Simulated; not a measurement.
**The equilibrium volume of MgO, sorted by core time**

**What was measured.** The equilibrium volume of MgO (Fm-3m) is reported as 9.34 Å³/atom at 300 K (arxiv:1807.05012). The runs below try to reproduce it.

Space group Fm-3m (No. 225). a = 4.194 Å, b = 4.194 Å, c = 4.194 Å, α = 90.00°, β = 90.00°, γ = 90.00°
| atom | site | symmetry | x | y | z |
| --- | --- | --- | --- | --- | --- |
| Mg | 4a | m-3m | 0.0000 | 0.0000 | 0.0000 |
| O | 4b | m-3m | 0.5000 | 0.0000 | 0.0000 |

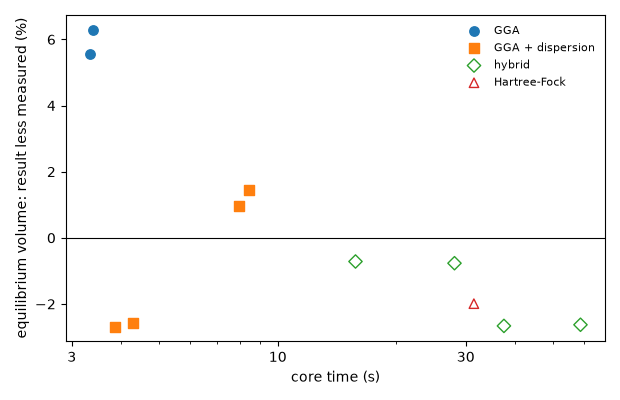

Miss against cost for the timed runs; open symbols mark coarse meshes.

```tsv
rung	level	program and potentials	cutoff (eV)	k mesh	core time	chip	equilibrium volume (Å³/atom)	miss	notes
GGA	revPBE	unnamed code, built-in PAW	420	11 × 11 × 11	3.3 s	Intel Xeon 6975P-C Granite Rapids	9.86	+5.6 %	potentials made for PBE, which the program adapts in part
GGA	RPBE	unnamed code, built-in PAW	420	11 × 11 × 11	3.4 s	Intel Xeon 6975P-C Granite Rapids	9.93	+6.3 %	potentials made for PBE, which the program adapts in part
GGA + dispersion	BLYP+D3(BJ)	unnamed code, built-in PAW	420	11 × 11 × 11	3.9 s	Arm Neoverse V2	9.09	-2.7 %	potentials made for PBE, which the program adapts in part
GGA + dispersion	PBEsol+D3(BJ)	unnamed code, built-in PAW	420	11 × 11 × 11	4.3 s	Arm Neoverse V2	9.10	-2.6 %	potentials made for PBE, which the program adapts in part
GGA + dispersion	revPBE+D4	unnamed code, built-in PAW	420	11 × 11 × 11	8 s	Arm Neoverse V2	9.43	+1.0 %	potentials made for PBE, which the program adapts in part
GGA + dispersion	RPBE+D4	unnamed code, built-in PAW	420	11 × 11 × 11	8.5 s	Arm Neoverse V2	9.48	+1.5 %	potentials made for PBE, which the program adapts in part
hybrid	PBE0	unnamed code, built-in PAW	420	6 × 6 × 6	16 s	Intel Xeon 6975P-C Granite Rapids	9.27	-0.7 %	coarse mesh; potentials made for PBE, which the program adapts in part
hybrid	HSE06	unnamed code, built-in PAW	420	6 × 6 × 6	28 s	Arm Neoverse V1	9.27	-0.7 %	coarse mesh; potentials made for PBE, which the program adapts in part
Hartree-Fock	HF	unnamed code, built-in PAW	420	6 × 6 × 6	31 s	Arm Neoverse V1	9.15	-2.0 %	coarse mesh; potentials made for PBE, which the program adapts in part
hybrid	PBEsol0	unnamed code, built-in PAW	420	6 × 6 × 6	38 s	Arm Neoverse V1	9.09	-2.7 %	coarse mesh; potentials made for PBE, which the program adapts in part
hybrid	HSEsol	unnamed code, built-in PAW	420	6 × 6 × 6	59 s	Intel Xeon Platinum 8259CL Skylake/Cascade Lake	9.09	-2.7 %	coarse mesh; potentials made for PBE, which the program adapts in part
```

Times are single runs on shared hosts and different chips, so they are rough; meshes, cutoffs and the tasks' sizes weigh on the time. Task: relaxation of cell and atoms. All rows: no spin polarisation. Meshes differ between rows, which moves values too. Meshes are those of the run's cell of 2 atoms unless a note names another. Relaxations stop with up to 0.15 GPa left, so their last digit isn't settled. Misses use the values as printed. Runs on faulty files, with rough fits or with known faults for this quantity aren't shown. No row holds spin-orbit coupling.

By rung: GGA 9.86 to 9.93; GGA + dispersion 9.09 to 9.48; hybrid on coarse meshes 9.09 to 9.27; Hartree-Fock on coarse meshes 9.15 (Å³/atom). Measured: 9.34 Å³/atom at 300 K (arxiv:1807.05012). Closest, coarse meshes and atomic bases left aside, is revPBE+D4 (+1.0 %). The runs are for a static lattice, while measurements hold temperature and zero-point motion.
